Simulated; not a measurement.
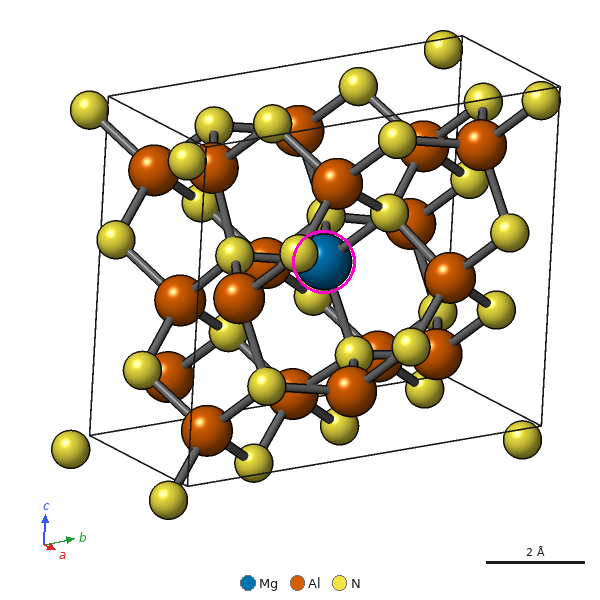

Drawn in the ball-and-stick manner and seen slightly off an axis. The wireframe shows the supercell. The host is AlN, in a cell of 36 sites, and the cell is neutral. A ring marks the defect's site.

> What kind of defect was put in?

Magnesium on an aluminium site (a substitutional impurity). It is bonded to four N in a tetrahedral arrangement at about 2.0 to 2.1 Å.

Method used: unnamed code, DFT PBE, scalar-relativistic, plane waves, PAW. It ran with an energy cutoff of 420 eV, the zone sampled with 2×2×2 points, Gaussian smearing of 0.01 eV, collinear spins.

> Is there a net moment in the defective cell?

Yes, a net moment of 1.0 μB per cell in this solution.

The atoms were relaxed in the host's cell with the program, DFT PBE, scalar-relativistic, plane waves, PAW.

The PBE relaxation behind this (36 atoms in its input) took 78 s (wall time) on 4 threads of virtual AMD Turin (Zen 5), with a peak memory of 1.2 GiB. The machine was shared with other jobs. The program was a development build.
